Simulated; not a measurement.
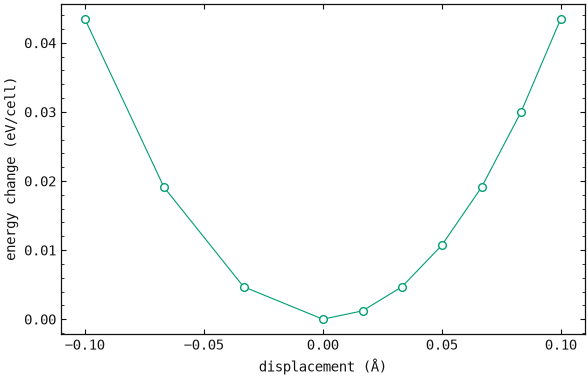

The figure shows the energy change against displacement.

Computed with an electronic-structure code: one atom of a crystal moved along a line, all else fixed, by plane-wave density functional theory with PAW datasets, free energies less that of the undisturbed cell, pressure positive in compression; scalar-relativistic. Level: r2SCAN, no spin polarisation.

Q: For which of these solids was it computed?
A. Ti₃Al₅, P4/mmm (No. 123), 15.8 Å³/atom, direction [0.0, 1.0, 0.0], moved atom 1
B. Ag, Im-3m (No. 229), 18.2 Å³/atom, direction [0.57735, 0.57735, 0.57735], moved atom 1
C. ZrO₂, P4_2/nmc (No. 137), 11.2 Å³/atom, direction [0.70711, 0.70711, 0.0], moved atom 1

A: C, ZrO₂: energy change from 0.0000 eV/cell to 0.0435 eV/cell. The others give: Ag, energy change from 0.0000 eV/cell to 0.5256 eV/cell; Ti₃Al₅, energy change from 0.0000 eV/cell to 0.5113 eV/cell.

For Ag, limits of the calculation: reference crystal is not relaxed.

For ZrO₂, limits of the calculation: reference crystal is not relaxed.

Run times: 20 of the runs behind this (r2SCAN single point; inputs of 6 to 8 atoms) took 3.9 s to 2.7 min of wall time each (median 97 s), on 2 threads of various AMD EPYC and Intel Xeon processors. The hosts were shared, and the program was a development build.
